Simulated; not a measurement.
**WS₂ (slab): density, localisation and related maps**

```
CELL_PARAMETERS angstrom
3.15955 0.00000 0.00000
-1.57977 2.73625 0.00000
0.00000 0.00000 23.80426
ATOMIC_POSITIONS crystal
S 0.33333 0.66667 0.18904
W 0.66667 0.33333 0.25525
S 0.33333 0.66667 0.32146
S 0.66667 0.83333 0.45967
W 0.33333 0.16667 0.52588
S 0.66667 0.83333 0.59209
```

A point of a scan over the structure, not its minimum; PAW files of the earlier set (soft_1).

All numbers below come from DFT PBE+D3(BJ), scalar-relativistic, plane waves, PAW.

In a PAW calculation such maps are meaningful between the atoms, not at the nuclei.

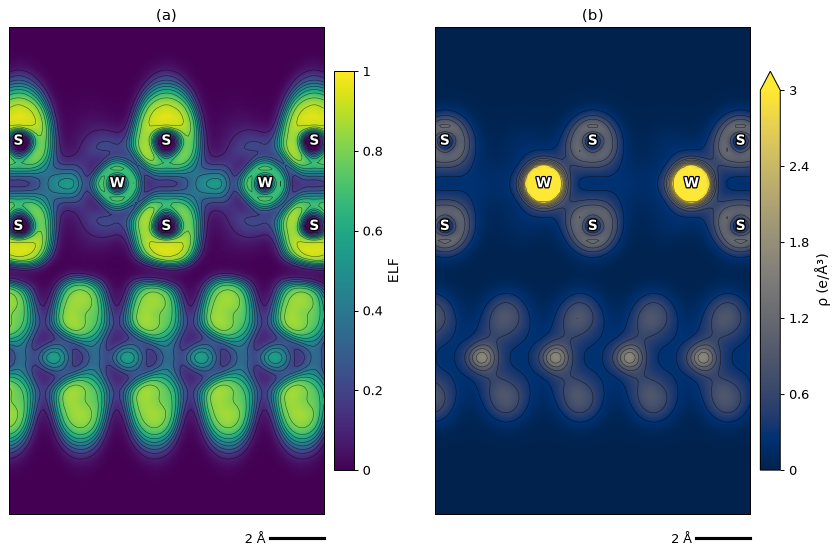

Figure 1. (a) ELF; (b) valence electron density on the (110) plane of the calculation cell, a cut from vacuum to vacuum.

What do the fields say about this system?

Answer.
- The section cuts through S and W sites.
- Atoms just off the plane (S, 0.8 Å away and W, 0.8 Å away) can leave unmarked features too.
- W–S (2.41 Å): ρ at the midpoint is about 0.63 e/Å³; the ELF peaks at about 0.85 in the valence shell of S, 0.8 Å from its nucleus, and is about 0.50 at the midpoint.
- The density dies away to nearly zero in the vacuum.
- The features right at W lie inside the PAW spheres, where the map follows smoothed inner orbitals and isn't to be read closely.

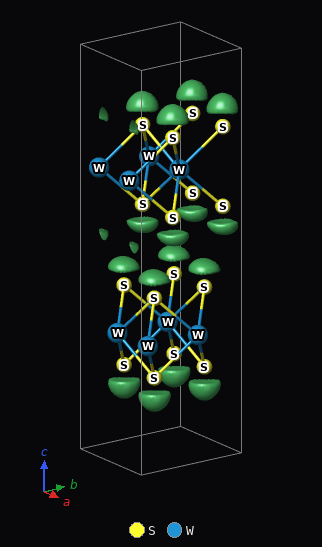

Figure 2. Isosurface of the electron localisation function at 0.9 (green), seen slightly off an axis. Core shells and regions of very low density are left out. Sticks mark near contacts.

What do the ELF domains correspond to?

Answer. The surface consists of four lobes on S, pointing away from the bonds (lone pairs), counted in one cell of 6 atoms. Counts are for one cell; the picture repeats the cell along the surface.

Metal or insulator at this level of theory?

Answer. It is gapped, with a Kohn–Sham gap of 1.6 eV at the computed k-points (the band edges may lie off the mesh, which would make the gap smaller).

Timing: the PBE+D3(BJ) single point behind this (6 atoms in its input) took 43 s of wall time on one thread of Arm Neoverse N1, with a peak memory of 0.43 GiB. Launch command: `dft run input.yaml --threads 1 --pin off --max-ram 3072MiB --backend cpu --events-out ev --progress --plain --runs-dir out`. The host was shared, so the time is rough. The program was a development build.
